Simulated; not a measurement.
**Single-point calculation, with input and output: TiSi (part 1 of 2)**

The run: single-point calculation of TiSi (slab, 32 atoms in the cell). Method and program: DFT PBE, scalar-relativistic, plane waves, PAW, no spin polarisation.

The structure derives from an entry of the Crystallography Open Database. It belongs to a series of runs on one base structure; here: (1 0 0) slab cut from the bulk. Figures and captions count atoms from 1; the log counts them from 0 in places.

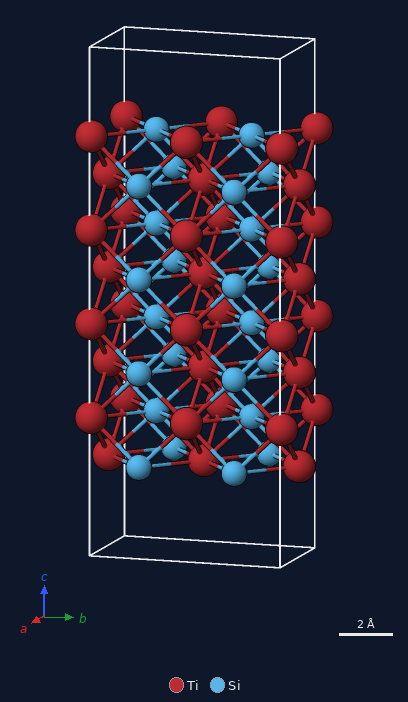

Figure 1. The input geometry (ball-and-stick view of the cell of the calculation, with the vacuum cut short, seen slightly off an axis). An atom can appear more than once, as a periodic image.

**The input**
```yaml
crystal:
  lattice:
    - [4.2237166425, 0.0, 0.0]
    - [0.0, 7.6277289087, 0.0]
    - [0.0, 0.0, 27.7038432074]
  atoms:
    - { symbol: Ti, position: [0.4492485377, 0.5, 0.2707205619] }
    - { symbol: Ti, position: [0.4492504869, 0.0, 0.2707205619] }
    - { symbol: Si, position: [0.9492499487, 0.2500013671, 0.2707205619] }
    - { symbol: Si, position: [0.9492499487, 0.7499986329, 0.2707205619] }
    - { symbol: Ti, position: [0.9492506868, 0.5, 0.3362289728] }
    - { symbol: Ti, position: [0.9492505737, 0.0, 0.3362289728] }
    - { symbol: Si, position: [0.4492499089, 0.7499985131, 0.3362289728] }
    - { symbol: Si, position: [0.4492499089, 0.2500014869, 0.3362289728] }
    - { symbol: Ti, position: [0.4492485377, 0.5, 0.4017373837] }
    - { symbol: Ti, position: [0.4492504869, 0.0, 0.4017373837] }
    - { symbol: Si, position: [0.9492499487, 0.2500013671, 0.4017373837] }
    - { symbol: Si, position: [0.9492499487, 0.7499986329, 0.4017373837] }
    - { symbol: Ti, position: [0.9492506868, 0.5, 0.4672457946] }
    - { symbol: Ti, position: [0.9492505737, 0.0, 0.4672457946] }
    - { symbol: Si, position: [0.4492499089, 0.7499985131, 0.4672457946] }
    - { symbol: Si, position: [0.4492499089, 0.2500014869, 0.4672457946] }
    - { symbol: Ti, position: [0.4492485377, 0.5, 0.5327542054] }
    - { symbol: Ti, position: [0.4492504869, 0.0, 0.5327542054] }
    - { symbol: Si, position: [0.9492499487, 0.2500013671, 0.5327542054] }
    - { symbol: Si, position: [0.9492499487, 0.7499986329, 0.5327542054] }
    - { symbol: Ti, position: [0.9492506868, 0.5, 0.5982626163] }
    - { symbol: Ti, position: [0.9492505737, 0.0, 0.5982626163] }
    - { symbol: Si, position: [0.4492499089, 0.7499985131, 0.5982626163] }
    - { symbol: Si, position: [0.4492499089, 0.2500014869, 0.5982626163] }
    - { symbol: Ti, position: [0.4492485377, 0.5, 0.6637710272] }
    - { symbol: Ti, position: [0.4492504869, 0.0, 0.6637710272] }
    - { symbol: Si, position: [0.9492499487, 0.2500013671, 0.6637710272] }
    - { symbol: Si, position: [0.9492499487, 0.7499986329, 0.6637710272] }
    - { symbol: Ti, position: [0.9492506868, 0.5, 0.7292794381] }
    - { symbol: Ti, position: [0.9492505737, 0.0, 0.7292794381] }
    - { symbol: Si, position: [0.4492499089, 0.7499985131, 0.7292794381] }
    - { symbol: Si, position: [0.4492499089, 0.2500014869, 0.7292794381] }
basis:
  ecutwfc: 420
kpoints:
  mp_grid: { grid: [8, 5, 1] }
hamiltonian:
  xc: pbe
scf:
  occupations: { method: gaussian, width: 0.1 }
output:
  forces: true
  stress: true
  eigenvalues: true
  write_density: true
  write_potential: true
  elf: true
  volumetric_format: npy
efield:
  axis: 3
  dipole_correction: true
  ramp_width: 0.04
```

Machine: 4 threads of AMD EPYC (Zen 5), 32 GiB of memory available, shared host.

Launched with:
```bash
dft run input.yaml --threads 4 --pin off --max-ram 10240MiB --backend cpu --events-out ev --progress --plain --runs-dir out
```

**The program's output**
```
Warning: the atoms were moved onto the symmetric positions of the space group found under crystal.symmetry.tolerance 1.0e-5 (fractional; no operation is sought that the atoms, as they stand in a round, miss by more than twice it, and no atom is moved by as much as it), and the run uses the moved positions. Before a round's move an operation carried an atom to 2.27e-5 Å from where it should land, the largest such distance. Atom 6 (counting from 0) moved farthest, by 1.13e-5 Å; the longest move in fractions of the cell, of whichever atom, is 0.14 of the tolerance, in 1 round. To run the atoms as typed, lower crystal.symmetry.tolerance until the operations that they miss are no longer found, or set crystal.symmetry.detect: false (a key that needs symmetry detection or time reversal refuses this as the deck is read). The positions used, in the order of the run's atom list: position: [0.4492500000375, 0.5, 0.2707205619]; position: [0.4492500000375, 0.0, 0.2707205619]; position: [0.9492500000375, 0.25, 0.2707205619]; position: [0.9492500000375, 0.75, 0.2707205619]; position: [0.9492500000375, 0.5, 0.3362289728]; position: [0.9492500000375, 0.0, 0.3362289728]; position: [0.4492500000375, 0.75, 0.3362289728]; position: [0.4492500000375, 0.25, 0.3362289728]; position: [0.4492500000375, 0.5, 0.4017373837]; position: [0.4492500000375, 0.0, 0.4017373837]; position: [0.9492500000375, 0.25, 0.4017373837]; position: [0.9492500000375, 0.75, 0.4017373837]; position: [0.9492500000375, 0.5, 0.4672457946]; position: [0.9492500000375, 0.0, 0.4672457946]; position: [0.4492500000375, 0.75, 0.4672457946]; position: [0.4492500000375, 0.25, 0.4672457946]; position: [0.4492500000375, 0.5, 0.5327542054]; position: [0.4492500000375, 0.0, 0.5327542054]; position: [0.9492500000375, 0.25, 0.5327542054]; position: [0.9492500000375, 0.75, 0.5327542054]; position: [0.9492500000375, 0.5, 0.5982626163]; position: [0.9492500000375, 0.0, 0.5982626163]; position: [0.4492500000375, 0.75, 0.5982626163]; position: [0.4492500000375, 0.25, 0.5982626163]; position: [0.4492500000375, 0.5, 0.6637710272]; position: [0.4492500000375, 0.0, 0.6637710272]; position: [0.9492500000375, 0.25, 0.6637710272]; position: [0.9492500000375, 0.75, 0.6637710272]; position: [0.9492500000375, 0.5, 0.7292794381]; position: [0.9492500000375, 0.0, 0.7292794381]; position: [0.4492500000375, 0.75, 0.7292794381]; position: [0.4492500000375, 0.25, 0.7292794381];
Engine: dft, x86_64-unknown-linux-gnu
Pseudopotentials: kind: paw
Pseudopotential: Ti, paw, valence charge 12, recommended cutoff 420 eV (normal), Ti.paw
Pseudopotential: Si, paw, valence charge 4, recommended cutoff 420 eV (normal), Si.paw
Functional definition: PBE
  parameter kappa = 0.804
  parameter beta = 0.06672455060314922
  exchange = pbe_x(kappa = kappa, mu = beta*pi^2/3)
  correlation = pbe_c(beta = beta)
Crystal: 32 atoms, lattice volume = 892.545 Å³
Basis set: ecut = 420 eV, 17383 PW (Γ), exchange–correlation on 60×108×384 points (8 copies of the dense FFT grid, shifted against one another)
Bands: 160, of which v1, the nominal top of the filled ones, is band 128 counted from 1 (127 counted from 0)
Symmetry: 8 space group operations
k-points: 15 of 40
Non-local potential: Ti, projectors of the file, l = 0: 3, l = 1: 2, l = 2: 3, l = 3: 1
Non-local potential: Si, projectors of the file, l = 0: 2, l = 1: 2, l = 2: 2
PAW form: soft (Blöchl's): semilocal exchange-correlation on the pseudo side does not see the compensation charge
PAW one-centre angular grid: Ti, 590 points (default); XC on 64 Gauss nodes
PAW one-centre angular grid: Si, 110 points (default); XC on 64 Gauss nodes
Initial density: superposition of atomic densities (neutral atoms: chi_scale 0, normalization atom), corrected by the library's trained network
Initial wavefunctions: pseudopotential atomic-orbital guess
Functional: x = pbe(κ = 0.804, μ = 0.2195149727645171), c = pbe(β = 0.06672455060314922)
SCF iter   1: F=—  HF=-50178.144142 eV  |F-HF|=—  |Δ(HF+E_count)|=         —  Δρ=4.07e-3  dr2=2.10e0  ethr=1.77e-3  p=0.000 e·Å  D=1.61e-13 V/Å  ΔV_dip=-0.00 eV  dr2_dipole=8.43e-6  V_vac-E_F(+/−)=4.12/4.12 eV  ⟨swp⟩=8.5  Hψ=11219  notcnv=0
efield: sawtooth ramp at fractional position 0.9800 (placed from the atoms, in the widest stretch of the axis that holds none; the zero of the levels goes with the place), width 0.0400; the density the first Hamiltonian is built on has a dipole p = 0.000 e·Å; the dipole correction subtracts the counter field D = 1.61e-13 V/Å, which shifts the + side's vacuum level by -0.00 eV against the − side's; the planar-averaged density in the ramp window peaks in size at 3.9e-5 e/Å³
preconditioner: auto → LDOS  [metal: Δε(μ)=0.005 eV  Ē_g=4.869 eV  σ=0.100 eV  W_gap=0.03  n_scr=164 (ndim 8)  ℏωp=14.1 eV  f_vac=0.408  D(μ)=23.64/eV (n_scr^D=160)  β→1.0]
SCF iter   2: F=—  HF=-50178.108609 eV  |F-HF|=—  |Δ(HF+E_count)|=   3.55e-2  Δρ=1.55e-3  dr2=9.13e-2  ethr=8.21e-4  p=0.000 e·Å  D=1.16e-6 V/Å  ΔV_dip=-0.00 eV  dr2_dipole=6.92e-6  V_vac-E_F(+/−)=3.83/3.83 eV  ⟨swp⟩=2.0  Hψ=2874  notcnv=0  defer=154
SCF iter   3: F=—  HF=-50178.108177 eV  |F-HF|=—  |Δ(HF+E_count)|=   4.32e-4  Δρ=4.53e-4  dr2=4.75e-3  ethr=3.56e-5  p=0.000 e·Å  D=1.32e-6 V/Å  ΔV_dip=-0.00 eV  dr2_dipole=7.42e-7  V_vac-E_F(+/−)=3.85/3.85 eV  ⟨swp⟩=2.4  Hψ=3076  notcnv=0  defer=154
SCF iter   4: F=—  HF=-50178.108283 eV  |F-HF|=—  |Δ(HF+E_count)|=   1.06e-4  Δρ=1.40e-4  dr2=3.72e-4  ethr=1.85e-6  p=-0.000 e·Å  D=-2.45e-7 V/Å  ΔV_dip=0.00 eV  dr2_dipole=1.07e-8  V_vac-E_F(+/−)=3.85/3.85 eV  ⟨swp⟩=2.8  Hψ=3402  notcnv=0  defer=154
SCF iter   5: F=—  HF=-50178.108285 eV  |F-HF|=—  |Δ(HF+E_count)|=   1.24e-6  Δρ=5.51e-5  dr2=6.36e-5  ethr=1.45e-7  p=-0.000 e·Å  D=-1.23e-7 V/Å  ΔV_dip=0.00 eV  dr2_dipole=3.54e-11  V_vac-E_F(+/−)=3.86/3.86 eV  ⟨swp⟩=2.9  Hψ=4106  notcnv=0  defer=154
SCF iter   6: F=—  HF=-50178.108652 eV  |F-HF|=—  |Δ(HF+E_count)|=   3.67e-4  Δρ=2.37e-5  dr2=1.83e-5  ethr=2.49e-8  p=0.000 e·Å  D=2.57e-8 V/Å  ΔV_dip=-0.00 eV  dr2_dipole=1.25e-10  V_vac-E_F(+/−)=3.86/3.86 eV  ⟨swp⟩=2.0  Hψ=4052  notcnv=0  defer=50
SCF iter   7: F=—  HF=-50178.108653 eV  |F-HF|=—  |Δ(HF+E_count)|=   1.66e-6  Δρ=4.99e-6  dr2=1.39e-6  ethr=7.14e-9  p=-0.000 e·Å  D=-7.05e-8 V/Å  ΔV_dip=0.00 eV  dr2_dipole=1.11e-10  V_vac-E_F(+/−)=3.86/3.86 eV  ⟨swp⟩=2.0  Hψ=2465  notcnv=0  defer=50
SCF iter   8: F=-50178.108654 eV  HF=-50178.108654 eV  |F-HF|=1.03e-8  |Δ(HF+E_count)|=   2.83e-7  Δρ=1.65e-6  dr2=6.45e-8  ethr=3.91e-11  p=-0.000 e·Å  D=-1.69e-8 V/Å  ΔV_dip=0.00 eV  dr2_dipole=5.05e-12  V_vac-E_F(+/−)=3.86/3.86 eV  ⟨swp⟩=21.6  Hψ=22773  notcnv=0
SCF 1 converged in 8 iterations: F = -50178.108654 eV  dr2 = 6.45e-8
  greatest PAW one-centre occupation: 0.999 electrons in one spin orbital (limit 2), on the Ti atom at site 5 (counted from 0), in its partial waves of l = 0
```

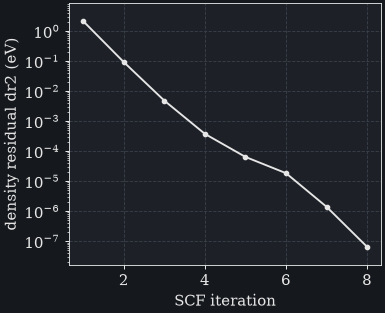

Figure 2. Convergence of the self-consistent field: density residual dr2 against the SCF iteration. The residual falls at every step.

```
WARN: The output density's exchange-correlation potential varies sharply where the density is thin. Do not read a vacuum level from v_tot or v_xc, or from such a field of the output density. On a cell that repeats whose density bears no net charge and no dipole along the vacuum's axis use v_es (v_loc + v_h of the components); under efield.dipole_correction with no amplitude use v_es + v_field, which holds any external_charges[].barrier, or the levels of the report's work_function block, which leave it out; under a non-zero efield.amplitude the vacuum is tilted and has no level; on a cell that repeats and bears such a dipole with no correction it is tilted too, and efield.dipole_correction with no amplitude gives each side of its ramp a level where efield: is served; in a cell that repeats whose density bears a net charge (total_charge, or a fill off its count) it is curved and has none; of a slab under crystal.periodic whose density bears no net charge use v_es, which has a level on each side, short of where the two are joined; of another it falls or rises all the way out and has none; of a slab beside external_charges read slab_vacuum_level instead, which it has where they leave it neutral. The grid or the basis barely resolves most such structure, and the values can differ between equally converged runs; as a rule a tighter scf.convergence.dr2_threshold does not remove it. Where the density itself ripples (under the LDA too) a higher basis.ecutwfc lessens it. The files hold the spikes' plane waves up to the density's cutoff. Files: v_tot_of_output_density and the like, and their columns of v_z.tsv (output.write_potential); v_xc_of_output_density and the like, and their columns of v_comp_z.tsv (output.write_potential_components). Measured: with its Gaussian average of σ = 0.25 Å subtracted twice, the exchange-correlation potential is over 0.1 eV at 656 of the grid points where the equally averaged density (valence and model cores) is under 1e-3 e/Å³, and 0.320 eV at the most among them, at an averaged density of 7.0e-8 e/Å³. The input density's (outcome.potential() and, of a run that writes arrays, v_tot and v_xc) is over 0.1 eV, so measured, at 132 points of its own thin density, 0.119 eV at the most. See output.write_potential in the manual, Limitations
SCF converged after 8 iterations
Free energy (F): -50178.108654 eV
Harris-Foulkes:  -50178.108654 eV  (|F-HF|=1.03e-8)
Internal energy: -50177.993349 eV  (E = F + TS)
E sigma→0 (E₀):  -50178.051001 eV
Entropy (-TS):   -0.115304 eV (-3.603 meV/atom)
Fermi energy:    5.240443 eV
Dipole field:    D = 0.000001 V/Å  (p = 0.000007 e·Å, saw-weighted, corrected)
Work function:   Φ+ = 3.8577 eV   Φ− = 3.8578 eV
Levels:          The Fermi level and band energies are counted from a zero that moves with the ramp; work functions are not
--- Per-component energies (eV) ---
  E_band       = -4125.023418
  E_kinetic    = 5036.767299
  E_local      = -209208.669012  (includes V_loc(G=0)·N_el)
  E_nonlocal   = 544.858344
  E_hartree    = 102504.098572
  E_xc         = -2459.379514
  E_vxc        = -2722.215119  (∫ρ·V_xc dr)
  E_paw        = -24970.968074  (= ΣΔE_a)
  E_vpaw       = -2783.902167  (= ΣTr[D̂ρ^β])
  E_aug_tail   = 0.002278  (compensation charges beyond the density's cutoff)
  E_efield     = 0.000000  (sawtooth field / dipole correction)
  E_vefield    = 0.000000  (∫n·V_field dr)
  E_ewald      = 78375.296759
  E_smearing   = -0.115304  (= −TS)
  E_closure    = 0.000000  (closes the sum)
  Σ components = -50178.108654   (vs F -50178.108654, Δ=0.00e0)
--- Forces (eV/Å), atoms counted from 1 ---
  atom   1  Ti     0.00000000     0.00000000    -0.01755418
  atom   2  Ti     0.00000000     0.00000000    -0.01755418
  atom   3  Si     0.00000000     0.00000000    -0.18198772
  atom   4  Si     0.00000000     0.00000000    -0.18198772
  atom   5  Ti     0.00000000     0.00000000     0.61005768
  atom   6  Ti    -0.00000000     0.00000000     0.61005768
  atom   7  Si     0.00000000     0.00000000    -0.41881034
  atom   8  Si     0.00000000    -0.00000000    -0.41881034
  atom   9  Ti     0.00000000     0.00000000    -0.10175427
  atom  10  Ti     0.00000000     0.00000000    -0.10175427
  atom  11  Si    -0.00000000     0.00000000    -0.04627627
  atom  12  Si    -0.00000000     0.00000000    -0.04627627
  atom  13  Ti    -0.00000000    -0.00000000     0.06226993
  atom  14  Ti    -0.00000000     0.00000000     0.06226993
  atom  15  Si     0.00000000     0.00000000    -0.02130667
  atom  16  Si     0.00000000    -0.00000000    -0.02130667
  atom  17  Ti     0.00000000     0.00000000    -0.06227002
  atom  18  Ti     0.00000000     0.00000000    -0.06227002
  atom  19  Si    -0.00000000     0.00000000     0.02130663
  atom  20  Si    -0.00000000     0.00000000     0.02130663
  atom  21  Ti    -0.00000000    -0.00000000     0.10175383
  atom  22  Ti    -0.00000000     0.00000000     0.10175383
  atom  23  Si     0.00000000    -0.00000000     0.04627604
  atom  24  Si     0.00000000    -0.00000000     0.04627604
  atom  25  Ti     0.00000000    -0.00000000    -0.61005776
  atom  26  Ti     0.00000000    -0.00000000    -0.61005776
  atom  27  Si     0.00000000    -0.00000000     0.41881044
  atom  28  Si     0.00000000    -0.00000000     0.41881044
  atom  29  Ti    -0.00000000     0.00000000     0.01755422
  atom  30  Ti    -0.00000000     0.00000000     0.01755422
  atom  31  Si     0.00000000     0.00000000     0.18198721
  atom  32  Si     0.00000000    -0.00000000     0.18198721
  max |Σ_I F_I| component: 2.53e-6 eV/Å
--- Stress (GPa, compression-positive) ---
       -4.320175       0.000000       0.000000
        0.000000      -2.261466       0.000000
        0.000000       0.000000       0.550107
  P = ⅓ Tr σ = -2.0105 GPa (-20.105 kbar)
--- Band table (eV; the first three rows and the last of 15) ---
```

Run time: the PBE single point behind this (32 atoms in its input) took 30 s of wall time on 4 threads of AMD EPYC 9R45 (Zen 5). The machine was shared, so the time is rough. The program was a development build.
